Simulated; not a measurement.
Consider HfO₂.

The calculation's input:

```
crystal:
  lattice:
    - [3.55801933, 0.0, 0.0]
    - [0.0, 3.55801933, 0.0]
    - [0.0, 0.0, 5.17186121]
  atoms:
    - { symbol: Hf, position: [0.0, 0.0, 0.0] }
    - { symbol: Hf, position: [0.5, 0.5, 0.5] }
    - { symbol: O, position: [0.0, 0.5, 0.19720788] }
    - { symbol: O, position: [0.5, 0.0, 0.30279212] }
    - { symbol: O, position: [0.5, 0.0, 0.80279212] }
    - { symbol: O, position: [0.0, 0.5, 0.69720788] }
hamiltonian:
  xc: rpbe
  pseudopotentials: { kind: paw }
kpoints:
  mp_grid: { grid: [8, 8, 5] }
  band_path:
    path:
      - [[0.0, 0.0, 0.0], [0.0, 0.5, 0.0], [0.5, 0.5, 0.0], [0.0, 0.0, 0.0], [0.0, 0.0, 0.5], [0.0, 0.5, 0.5], [0.5, 0.5, 0.5], [0.0, 0.0, 0.5]]
      - [[0.0, 0.5, 0.0], [0.0, 0.5, 0.5]]
      - [[0.5, 0.5, 0.0], [0.5, 0.5, 0.5]]
    npoints: 14
scf:
  occupations: { method: fermi_dirac, width: 0.05 }
  n_extra_bands: 15
output:
  forces: true
  stress: true
  eigenvalues: true
  fatbands: false
  write_density: true
  write_potential: true
  elf: true
  volumetric_format: npy
```

Launched as:

```sh
dft run input.yaml --threads 2 --pin off --max-ram 5632MiB --backend cpu --events-out ev --progress --plain --runs-dir out
```

Below, planes, directions and counts refer to the conventional cell (a = 3.56 Å, b = 3.56 Å, c = 5.17 Å, α = 90.00°, β = 90.00°, γ = 90.00°).

Space group P4₂/nmc; a structure from a database of computed crystals, not necessarily the ambient phase; computed pressure about 15 GPa in this cell.

Level of theory: Kohn-Sham DFT of a periodic cell, RPBE, built-in PAW.

Q: What can the converged valence pseudo-density and electron localisation function tell about the bonding?

A: Hf–O (2.05 Å): the density is about 0.85 e/Å³ at the midpoint; the ELF peaks at about 0.85 in the valence shell of O, 0.6 Å from its nucleus, and drops to about 0.20 between the two atoms (no localised pair shows between them).
Hf–O (2.37 Å): ρ is about 0.35 e/Å³ halfway; the ELF peaks at about 0.85 in the valence shell of O, 0.6 Å from its nucleus, and drops to about 0.10 between the two atoms (no localised pair shows between them).

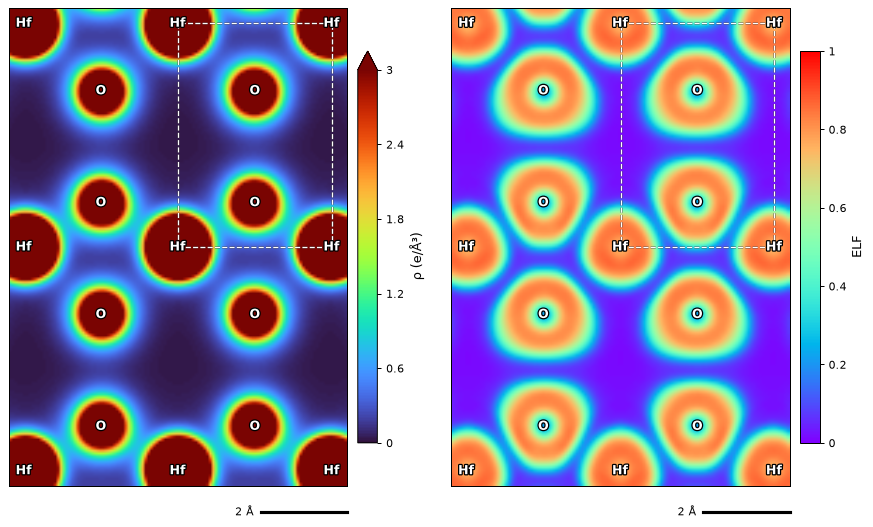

Computed valence pseudo-density and electron localisation function on the (100) plane of the conventional cell, in this order. 

Core electrons are frozen (PAW), and the valence fields are smoothed inside the atomic spheres.

Time and hardware: the RPBE band structure behind this (6 atoms in its input) took 5.3 s (wall time) on 2 threads of Intel Xeon 6975P-C (Granite Rapids), with a peak memory of 0.55 GiB. The host was shared, and the program was a development build.
